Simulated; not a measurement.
System: ZrO$_{2}$.

Space group P4_2/mnm; the calculation finds a residual pressure of about 3 GPa at this fixed cell. This isn't the usual form at ambient conditions. The cell comes from a database of computed structures, not from a measurement.

```
Zr O
1.0
     4.86771    0.00000    0.00000
     0.00000    4.86771    0.00000
     0.00000    0.00000    3.25880
Zr O
2 4
Direct
  0.00000 0.00000 0.00000
  0.50000 0.50000 0.50000
  0.69440 0.30560 0.00000
  0.19440 0.19440 0.50000
  0.80560 0.80560 0.50000
  0.30560 0.69440 0.00000
```

The calculation used an electronic-structure code, DFT PBE, scalar-relativistic, plane waves, PAW.

Question: How does the converged density differ from a superposition of free atoms?

Answer: O–Zr (2.10 Å): Δρ is +0.06 e/Å³ at the midpoint (close to a masked core, so read it with care).
- Zr–Zr (3.26 Å): Δρ is −0.015 e/Å³ at the midpoint.
- Over the whole cell, outside the masked cores, the largest gain lies at the edge of the masked core of O, and the largest loss lies at the edge of the masked core of Zr.
- The rearranged charge, half the integral of |Δρ|, is about 0.33 e an atom.
- Bader charges: Zr +2.62 and O −1.31 e.

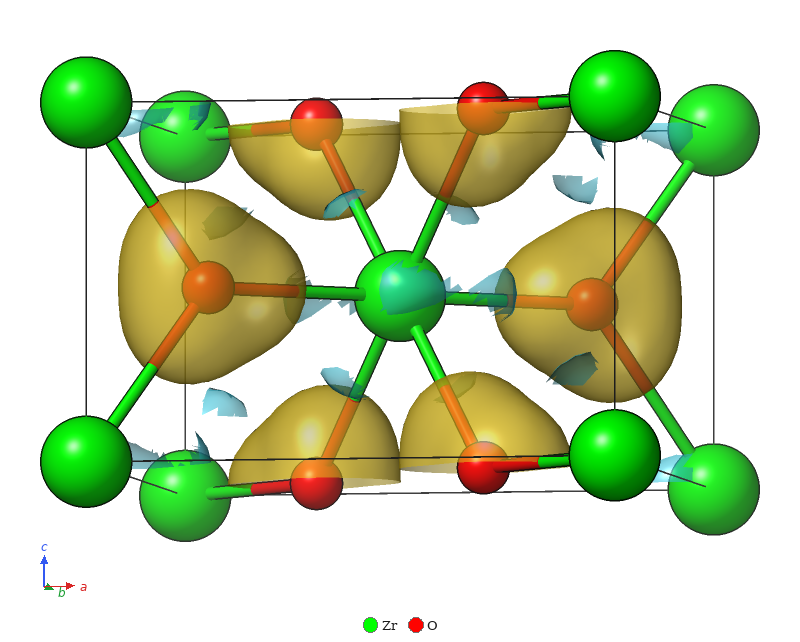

Computed deformation density: yellow surfaces at +0.1 and cyan ones at −0.1 e/Å³, in the conventional cell seen at an oblique angle (the regions close to the nuclei are left out).

Cores are masked to 1.0 Å (Zr) and 0.6 Å (O).

In a PAW calculation such maps are meaningful between the atoms, not at the nuclei.

Timing: the run behind this (6 atoms in its input) took 40 s (wall time) on 2 threads of Arm Neoverse N1, with a peak memory of 0.39 GiB. Command: `dft run input.yaml --threads 2 --pin off --max-ram 4096MiB --backend cpu --events-out ev --progress --plain --runs-dir out`. The host was shared, and the program was a development build.
